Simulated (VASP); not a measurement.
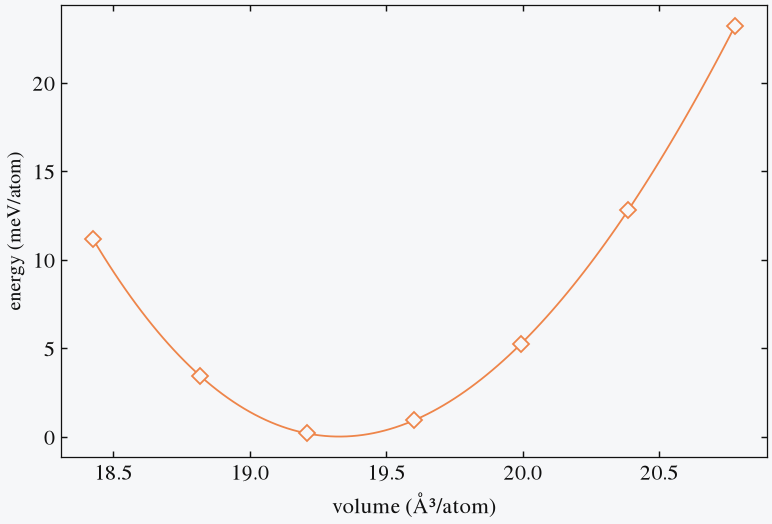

Plotted: energy against volume for ZnS, space group P6_3mc (No. 186).

Starting cell:
```
Zn S
1.0
     3.81100    0.00000    0.00000
    -1.90550    3.30042    0.00000
     0.00000    0.00000    6.23400
Zn S
2 2
Direct
  0.66667 0.33333 0.50000
  0.33333 0.66667 0.00000
  0.66667 0.33333 0.88500
  0.33333 0.66667 0.38500
```

How it was computed, with VASP 6.6.1: plane-wave DFT, no spin polarisation; energies at scaled volumes of the given cell, shape and fractions fixed, counted from the fit's minimum, third-order Birch-Murnaghan fit. Level: PBEsol.

```csv
setting,value
k mesh,8×8×5
occupations,Fermi–Dirac
smearing width,0.05 eV
potentials,"VASP PAW PBE potentials, recommended"
wave cutoff,520 eV
```

This calculation gives: equilibrium volume 19.33 Å³/atom and bulk modulus 77.9 GPa.

Now Zn is replaced by Cd on all its sites, which gives CdS in the same structure. The second calculation uses k mesh 7×7×4. Predict the effect.

The equilibrium volume rises from 19.33 to 24.88 Å³/atom (+29 %) and the bulk modulus falls from 77.9 to 61.0 GPa (−22 %).

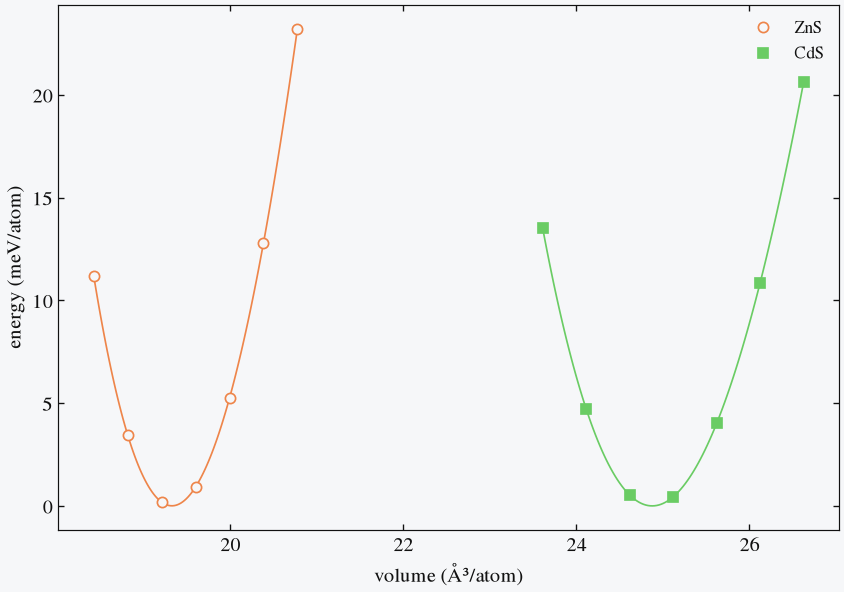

The two results together.

For both, limits of the calculation: the atomic fractions, and in a volume scan the shape, are frozen while scaling, which makes layered, chain and framework solids too stiff.

V0 and the bulk modulus come from third-order Birch–Murnaghan fits.

Wall-clock times with 4 atoms in the input: PBEsol single point (2 runs), 36 to 71 s each; PBEsol equation of state (13 runs), 36 s to 9.3 min each. They ran on one MPI rank of AMD EPYC 9R45 (Zen 5) or Intel Xeon Platinum 8375C (Ice Lake). Launch command: `mpirun -np 1 vasp_std > vasp.out`. The times give a sense of scale, and aren't a controlled comparison. The hosts were shared, so the times are rough.
